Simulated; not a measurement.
**NaScO2: band-structure calculation (part 2 of 2)**

The same run, continued: NaScO2 (R-3m, 4 atoms in the cell); DFT, HSE06, plane waves, PAW, no spin polarisation; cutoff 420 eV, 6×6×6 k-mesh, fixed occupations. The structure derives from an entry of the Crystallography Open Database. The geometry comes from this level: r2SCAN.

Geometry of the input (Å; fractional positions):
```
1.5783  0.9112  5.3950
-1.5783  0.9112  5.3950
0.0000  -1.8225  5.3950
Na 0.5000  0.5000  0.5000
Sc 0.0000  0.0000  0.0000
O  0.2652  0.2652  0.2652
O  0.7348  0.7348  0.7348
```

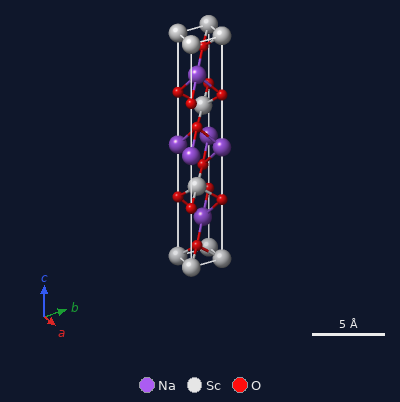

The structure as given in the input (ball-and-stick view of the cell 3 times as large as that of the calculation, set on its symmetry axes, seen slightly off an axis).

The program's output, continued
```
SCF iter   1: F=—  HF=-4763.794209 eV  |F-HF|=—  |Δ(HF+E_count)|=         —  Δρ=1.57e-2  dr2=1.81e-1  ethr=9.68e-7  ⟨swp⟩=7.3  Hψ=3586  notcnv=0
preconditioner: auto → none  [insulator: Δε(μ)=6.216 eV  Ē_g=22.578 eV  n_scr=16 (ndim 8)  ℏωp=28.8 eV  f_vac=0.037]
SCF iter   2: F=—  HF=-4763.751127 eV  |F-HF|=—  |Δ(HF+E_count)|=   4.31e-2  Δρ=1.27e-2  dr2=6.77e-2  ethr=9.68e-7  ⟨swp⟩=5.9  Hψ=3130  notcnv=0
SCF iter   3: F=—  HF=-4763.736832 eV  |F-HF|=—  |Δ(HF+E_count)|=   1.43e-2  Δρ=2.69e-3  dr2=4.50e-3  ethr=9.68e-7  ⟨swp⟩=5.0  Hψ=2550  notcnv=0
SCF iter   4: F=—  HF=-4763.752155 eV  |F-HF|=—  |Δ(HF+E_count)|=   1.53e-2  Δρ=1.77e-3  dr2=1.86e-3  ethr=9.68e-7  ⟨swp⟩=4.0  Hψ=2469  notcnv=0
SCF iter   5: F=—  HF=-4763.751569 eV  |F-HF|=—  |Δ(HF+E_count)|=   5.86e-4  Δρ=4.50e-4  dr2=5.24e-5  ethr=9.68e-7  ⟨swp⟩=4.0  Hψ=2217  notcnv=0
iter 6 solved again at ethr=1.18e-8 eV; its pass at ethr=1.28e-7 eV (dr2=3.77e-6 eV) is discarded
SCF iter   6: F=-4763.751715 eV  HF=-4763.751716 eV  |F-HF|=9.70e-7  |Δ(HF+E_count)|=   1.48e-4  Δρ=1.34e-4  dr2=4.17e-6  ethr=1.18e-8  ⟨swp⟩=2.0  Hψ=3550  notcnv=0
SCF 2 stopped early in 6 iterations: F = -4763.751715 eV  dr2 = 4.17e-6
  Residual-converged pass: ⟨swp⟩=3.0  Hψ=1750  notcnv=0  max |occ|·‖R‖ = 6.0e-6 eV (tolerance 6.7e-6 eV)  dr2=4.17e-6  dr2_onsite=7.82e-7  max |Δocc| = 0.0e0
hybrid outer 1: dexx = +1.761e-2 eV, tail = 4.17e-5 eV
Exchange kernel: α = 0.2500, screened, ω = 0.2079 Å⁻¹, Wigner–Seitz truncation, v(0) = 1044.2834 eV·Å³, q-mesh 6×6×6, nearest image of the exchange supercell L = 18.94 Å, pair-density grid 20×40×20, without the augmentation charges, whose exchange is taken in its separable form by FFT convolution over the k-point mesh (the finest that the files' search goes to), smooth part of the exact exchange by density-matrix convolution
Frozen-core exchange: fock
SCF iter   1: F=—  HF=-4763.751456 eV  |F-HF|=—  |Δ(HF+E_count)|=         —  Δρ=5.97e-5  dr2=8.90e-7  ethr=6.52e-7  ⟨swp⟩=3.0  Hψ=1654  notcnv=0
preconditioner: auto → none  [insulator: Δε(μ)=5.830 eV  Ē_g=22.258 eV  n_scr=16 (ndim 8)  ℏωp=28.8 eV  f_vac=0.045]
SCF iter   2: F=—  HF=-4763.751456 eV  |F-HF|=—  |Δ(HF+E_count)|=   1.36e-8  Δρ=2.00e-5  dr2=9.13e-8  ethr=2.34e-9  ⟨swp⟩=4.0  Hψ=2174  notcnv=0
SCF iter   3: F=—  HF=-4763.751456 eV  |F-HF|=—  |Δ(HF+E_count)|=   5.48e-7  Δρ=1.09e-5  dr2=2.79e-8  ethr=1.62e-10  ⟨swp⟩=4.2  Hψ=2233  notcnv=0
SCF iter   4: F=—  HF=-4763.751456 eV  |F-HF|=—  |Δ(HF+E_count)|=   1.76e-9  Δρ=2.88e-6  dr2=2.15e-9  ethr=8.50e-11  ⟨swp⟩=3.0  Hψ=1641  notcnv=0
SCF iter   5: F=-4763.751456 eV  HF=-4763.751456 eV  |F-HF|=2.73e-12  |Δ(HF+E_count)|=  8.02e-10  Δρ=4.74e-7  dr2=5.24e-10  ethr=4.55e-12  ⟨swp⟩=3.0  Hψ=1920  notcnv=0
SCF 3 converged in 5 iterations: F = -4763.751456 eV  dr2 = 5.24e-10
  Residual-converged pass: ⟨swp⟩=3.0  Hψ=1402  notcnv=0  max |occ|·‖R‖ = 6.2e-7 eV (tolerance 6.3e-7 eV)  dr2=5.25e-10  dr2_onsite=6.91e-12  max |Δocc| = 0.0e0
hybrid outer 2: dexx = +5.563e-7 eV, tail = 1.03e-8 eV, Δε = 3.06e-3 eV (about 5.90e-5 eV left of the loop's levels), ΔF = 5.78e-3 eV/Å (tail 5.37e-4)
the search or the solves at the SCF's close seem to have found levels that the self-consistency loop had missed (the run counts 4). By its estimate they hold under 1e-12 electrons; where the run keeps them, the occupations were computed again with them
NSCF: frozen V_eff on 8 k-points
hybrid SCF converged: 2 outer / 11 inner (+2 warm-up), last move |dexx| = 5.56e-7 eV, tail = 1.03e-8 eV
Stability not checked: this state was not tested for a lower state beside it, because the functional holds exact exchange (a hybrid, or Hartree-Fock), whose exchange loop this test does not read (fock_operator; see scf.lower_state_search)
Free energy (F): -4763.751456 eV
Frozen-core exchange: fock
Harris-Foulkes:  -4763.751456 eV  (|F-HF|=2.73e-12)
Internal energy: -4763.751456 eV  (E = F + TS)
E sigma→0 (E₀):  -4763.751456 eV
Fermi energy:    6.094604 eV
--- Per-component energies (eV) ---
  E_band       = -401.612331
  E_kinetic    = 740.403716
  E_local      = -2464.132324  (includes V_loc(G=0)·N_el)
  E_nonlocal   = 285.394964
  E_hartree    = 855.958994
  E_xc         = -237.343859
  E_vxc        = -297.506345  (∫ρ·V_xc dr)
  E_exx        = -116.219149  (= α·E_x^exact, valence–valence)
  E_paw        = -1475.037093  (= ΣΔE_a)
  E_vpaw       = -145.256540  (= ΣTr[D̂ρ^β])
  E_aug_tail   = 0.004840  (compensation charges beyond the density's cutoff)
  E_ewald      = -2352.531724
  E_core_change = -0.249821  (= ΣΔE_core)
  E_smearing   = -0.000000  (= −TS)
  E_closure    = 0.000000  (closes the sum)
  Σ components = -4763.751456   (vs F -4763.751456, Δ=0.00e0)
--- Forces (eV/Å), atoms counted from 1 ---
  atom   1  Na     0.00000000     0.00000000    -0.00000000
  atom   2  Sc     0.00000000     0.00000000     0.00000000
  atom   3  O     -0.00000000    -0.00000000     0.14123710
  atom   4  O     -0.00000000     0.00000000    -0.14123710
  max |Σ_I F_I| component: 2.31e-18 eV/Å
--- Stress (GPa, compression-positive) ---
       -0.379162       0.000000       0.000000
        0.000000      -0.379162      -0.000000
        0.000000       0.000000       0.077205
  P = ⅓ Tr σ = -0.2270 GPa (-2.270 kbar)
--- Band table (eV; the first three rows and the last of 32) ---
  k-point 0: bands = ["-46.6272", "-44.2167", "-21.5000", "-21.0294", "-21.0294", "-16.8383", "-16.7529", "-16.7529", "-11.8004", "-10.4731", "2.4546", "4.0059", "4.0059", "5.8205", "6.0946", "6.0946", "12.9107", "13.1512", "13.1512", "13.9282", "16.0520"]
  k-point 1: bands = ["-46.6241", "-44.1977", "-21.4467", "-21.2216", "-21.0618", "-16.8272", "-16.7965", "-16.7611", "-11.4978", "-10.6070", "2.8645", "3.7055", "4.1430", "5.0598", "5.8088", "5.9904", "12.9116", "13.5898", "13.8176", "14.0067", "15.6267"]
  k-point 2: bands = ["-46.6178", "-44.1593", "-21.5904", "-21.3273", "-21.1258", "-16.8819", "-16.8018", "-16.7775", "-11.0962", "-10.6775", "3.1324", "3.6575", "4.0465", "4.3295", "5.4144", "5.6183", "12.5128", "14.1553", "14.3543", "14.9129", "16.2541"]
  k-point 31: bands = ["-46.6271", "-44.2168", "-21.4962", "-21.0294", "-21.0294", "-16.8617", "-16.7529", "-16.7529", "-11.6226", "-10.6541", "3.2769", "4.0530", "4.0530", "4.5880", "6.0193", "6.0193", "13.1763", "13.1763", "13.5701", "14.7687", "15.9893"]
```

File bands.tsv
```
# k_distance	band_0	band_1	band_2	band_3	band_4	band_5	band_6	band_7	band_8	band_9	band_10	band_11	band_12	band_13	band_14	band_15	band_16	band_17	band_18	band_19	band_20
# fermi_ev = 6.094604
# lock_threshold_ev = 1e-6
# [0, 0, 0] at k_distance = 0.000000
# [0.5, 0.5, 0.5] at k_distance = 0.582318
# [0.8143142437, 0.1856857563, 0.5] at k_distance = 1.833593
# [0.5, -0.1856857563, 0.1856857563] at k_distance = 2.243357
# [0.5, 0, 0] at k_distance = 2.982567
# [0.3428428782, -0.3428428782, 0] at k_distance = 3.692816
# [0.6571571218, 0, 0.3428428782] at k_distance = 4.086527
# [0.5, 0, 0.5] at k_distance = 4.712164
# levels_relative_to = fermi_ev
# free_energy_ev = -4763.751456
# largest_residual_norms_ev = 1.527e-4 1.127e-4 2.406e-4 2.413e-4 2.545e-4 4.247e-4 5.911e-4 5.286e-4 2.235e-4 2.775e-4 1.076e-3 1.349e-3 1.158e-3 9.233e-4 1.495e-3 1.543e-3 9.101e-4 1.097e-3 1.098e-3 1.266e-3 2.009e-3
0.000000	-52.721788	-50.311332	-27.594556	-27.124036	-27.124036	-22.932899	-22.847477	-22.847477	-17.895046	-16.567667	-3.639978	-2.088720	-2.088720	-0.274123	0.000000	0.000000	6.816071	7.056629	7.056629	7.833613	9.957346
0.582318	-52.721706	-50.311444	-27.590827	-27.124032	-27.124032	-22.956306	-22.847529	-22.847529	-17.717191	-16.748741	-2.817696	-2.041576	-2.041576	-1.506571	-0.075354	-0.075354	7.081744	7.081744	7.475495	8.674079	9.894685
1.833593	-52.707766	-50.225425	-27.653355	-27.565245	-27.346807	-22.967833	-22.948781	-22.874912	-16.896479	-16.818281	-2.732544	-2.663339	-2.228337	-1.478693	-1.266818	-0.918497	7.031123	7.696704	8.014404	9.946098	10.034249
2.243357	-52.707766	-50.225425	-27.653355	-27.565245	-27.346807	-22.967833	-22.948781	-22.874912	-16.896479	-16.818281	-2.732544	-2.663339	-2.228337	-1.478693	-1.266818	-0.918497	7.031123	7.696704	8.014404	9.946098	10.034249
2.982567	-52.709252	-50.234648	-27.854061	-27.365380	-27.252006	-23.018254	-22.883251	-22.880249	-17.231565	-16.567214	-3.445839	-2.242417	-1.754680	-1.751124	-0.985353	-0.764315	6.203027	8.180998	8.608789	9.803050	10.304468
3.692816	-52.707712	-50.225101	-27.634682	-27.587473	-27.346085	-22.963518	-22.954128	-22.874786	-16.880217	-16.831381	-2.765917	-2.541355	-2.318864	-1.430398	-1.291486	-0.963495	7.058436	7.827411	7.880722	9.992581	9.996200
4.086527	-52.707712	-50.225101	-27.634682	-27.587473	-27.346085	-22.963518	-22.954128	-22.874786	-16.880217	-16.831381	-2.765917	-2.541355	-2.318864	-1.430398	-1.291486	-0.963495	7.058436	7.827411	7.880722	9.992581	9.996200
4.712164	-52.709258	-50.234620	-27.855916	-27.367207	-27.252188	-23.011082	-22.879768	-22.879279	-17.272982	-16.529355	-3.743332	-2.362521	-1.733677	-1.354025	-0.791591	-0.724910	5.829738	8.244327	8.607701	10.057462	10.305149
```

File rho_z.tsv
```
# z_ang	rho[e/angstrom^3]
# format = dft-planar-average/11
# lattice	1.578305032	0.911234835	5.394979780
# lattice	-1.578305032	0.911234835	5.394979780
# lattice	0.000000000	-1.822469670	5.394979780
# sites	4
# site	11	0.000000000	0.000000000	8.092469671
# site	21	0.000000000	0.000000000	0.000000000
# site	8	0.000000000	0.000000000	4.291525446
# site	8	0.000000000	0.000000000	11.893413896
0.000000	6.987029e-1
0.237270	6.944233e-1
0.474541	6.825769e-1
0.711811	6.635723e-1
0.949081	6.377622e-1
1.186352	6.082269e-1
1.423622	5.828715e-1
1.660893	5.798283e-1
1.898163	6.187797e-1
2.135433	6.997672e-1
2.372704	7.983025e-1
2.609974	8.783742e-1
2.847244	9.090958e-1
3.084515	8.783742e-1
3.321785	7.983025e-1
3.559055	6.997672e-1
3.796326	6.187797e-1
4.033596	5.798283e-1
4.270867	5.828715e-1
4.508137	6.082269e-1
4.745407	6.377622e-1
4.982678	6.635723e-1
5.219948	6.825769e-1
5.457218	6.944233e-1
```

File v_z.tsv
```
# z_ang	v_es[eV]	v_tot[eV]
# format = dft-planar-average/11
# xc	hse06
# density_cutoff_ev	1680
# datasets	Na=:simpson_from_first_knot:soft:fock:shift=0	Sc=:simpson_from_first_knot:soft:fock:shift=0	O=:simpson_from_first_knot:soft:fock:shift=0
# lattice	1.578305032	0.911234835	5.394979780
# lattice	-1.578305032	0.911234835	5.394979780
# lattice	0.000000000	-1.822469670	5.394979780
# sites	4
# site	11	0.000000000	0.000000000	8.092469671
# site	21	0.000000000	0.000000000	0.000000000
# site	8	0.000000000	0.000000000	4.291525446
# site	8	0.000000000	0.000000000	11.893413896
0.000000	2.898027e0	-5.701618e0
0.237270	2.742232e0	-5.830921e0
0.474541	2.586704e0	-5.926907e0
0.711811	2.663369e0	-5.789145e0
0.949081	2.916836e0	-5.469803e0
1.186352	3.276331e0	-5.038720e0
1.423622	3.662841e0	-4.618544e0
1.660893	3.982311e0	-4.316981e0
1.898163	4.199919e0	-4.142310e0
2.135433	4.357118e0	-4.052729e0
2.372704	4.512883e0	-3.972477e0
2.609974	4.765162e0	-3.757555e0
2.847244	4.922797e0	-3.604254e0
3.084515	4.765162e0	-3.757555e0
3.321785	4.512883e0	-3.972477e0
3.559055	4.357118e0	-4.052729e0
3.796326	4.199919e0	-4.142310e0
4.033596	3.982311e0	-4.316981e0
4.270867	3.662841e0	-4.618544e0
4.508137	3.276331e0	-5.038720e0
4.745407	2.916836e0	-5.469803e0
4.982678	2.663369e0	-5.789145e0
5.219948	2.586704e0	-5.926907e0
5.457218	2.742232e0	-5.830921e0
```

Summary

```tsv
quantity	value
outcome	converged
space group (tolerance 0.01 Å)	R-3m (166)
electrons treated	32
free energy	−4763.7515 eV
Fermi energy	6.095 eV
gap on the k-point mesh	5.83 eV
pressure	−0.23 GPa
largest force (length of the vector)	0.141 eV/Å
hardware	2 threads of an x86-64 CPU, shared host
wall time	2.1 min (CPU time 3.9 min)
peak memory	2 GiB
```

Warnings of the run: the exchange loop's threshold is looser than advised for the stress; the SCF threshold is looser than advised for the printed stress.
